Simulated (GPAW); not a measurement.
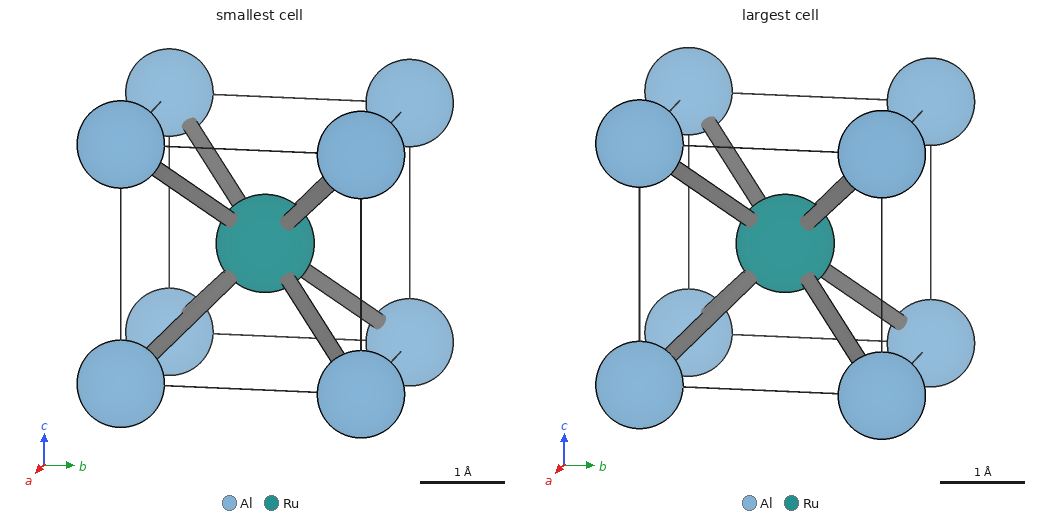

AlRu, caesium chloride (CsCl, B2) type, space group Pm-3m (No. 221), relaxed (cell and atoms, zero pressure) with five choices of dispersion term on top of PBEsol; the smallest and the largest of the relaxed conventional cells are drawn to one scale (sticks follow a distance rule). The start was a structure as deposited in the Crystallography Open Database.

Alike in all runs: GPAW 26.7.0; functional PBEsol; potentials PAW data sets generated in the run's folder for this functional; cutoff 600 eV; k mesh 9 × 9 × 9 on the run's cell of 2 atoms; occupations fermi-dirac, width 0.05 eV; no spin polarisation; no spin-orbit coupling. All runs are metallic.

| level | volume (Å³/atom) | a (Å) |
| --- | --- | --- |
| none | 13.22 | 2.979 |
| D3(BJ) | 12.87 | 2.953 |
| D3 | 12.91 | 2.956 |
| D4 | 13.03 | 2.965 |
| D3(BJ)-ATM | ? | ? |

**What does D3(BJ)-ATM give?**

Volume 12.94 Å³/atom; a 2.958 Å. That is between D3 and D4 in volume.

**Order the levels by the relaxed volume, smallest first.**

D3(BJ) (12.87 Å³/atom), D3 (12.91 Å³/atom), D3(BJ)-ATM (12.94 Å³/atom), D4 (13.03 Å³/atom), none (13.22 Å³/atom). Rows within a few tenths of a per cent can't be told apart.

Caveat: later steps reuse the first step's grids; pairwise dispersion terms can overbind metals strongly.

Timing: 5 timed runs behind this (inputs of 2 atoms) needed 29 to 36 s of wall time each (median 31 s), on one thread of Intel Xeon Platinum 8488C (Sapphire Rapids). Of these: PBEsol cell relaxation, 29 s; PBEsol+D3 cell relaxation, 30 s; PBEsol+D4 cell relaxation, 31 s; PBEsol+D3(BJ) cell relaxation, 36 s. Each time covers all that its run computed. The hosts were shared, so the times are rough.
